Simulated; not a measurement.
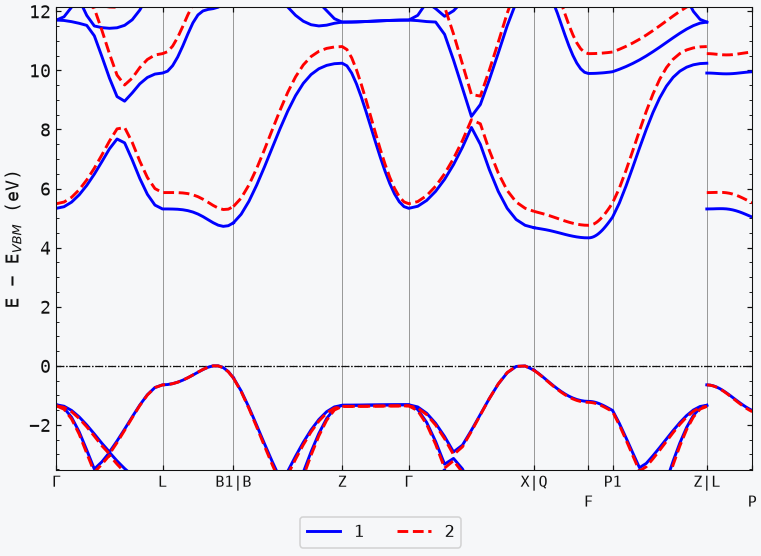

Band structures of BN, space group R3m, 2 atoms in the primitive cell (a = 2.502 Å, c = 10.119 Å (hexagonal axes)), by two methods on the same cell. Each is counted from its own valence-band top.

Which curve is which? The methods: revPBE, r2SCAN.

Answer. 1 is revPBE; 2 is r2SCAN. revPBE gives a gap of 4.33 eV along the path and r2SCAN gives a gap of 4.76 eV along the path.

Settings. revPBE: built-in PAW, no spin polarisation, no spin-orbit coupling, 12×12×12 k mesh, 420 eV cutoff, Fermi-Dirac smearing of 0.05 eV. r2SCAN: built-in PAW, no spin polarisation, no spin-orbit coupling, 12×12×12 k mesh, 500 eV cutoff, Fermi-Dirac smearing of 0.05 eV.

In reduced coordinates of the cell that was run, L is (0.5, 0, 0), B1 is (0.5, 0.197, −0.197), B is (0.803, 0.5, 0.197), Z is (0.5, 0.5, 0.5), X is (0.349, 0, −0.349), Q is (0.651, 0.349, 0), F is (0.5, 0.5, 0), P1 is (0.651, 0.651, 0.197) and P is (0.803, 0.349, 0.349). Bands are joined in order of energy. The cell is at 7 GPa in revPBE and −0 GPa in r2SCAN. The PAW data sets were made with another functional. LDA, GGA and most meta-GGA functionals understate gaps. The usual form of BN is layered hexagonal.

Wall-clock times with 2 atoms in the input: revPBE band structure, 3 s on 2 threads of Arm Neoverse V2; r2SCAN band structure, 11 s on one thread of Intel Xeon at 2.3 GHz. Each time covers all that its run computed. The hosts were shared, so the times are rough. The program was a development build.
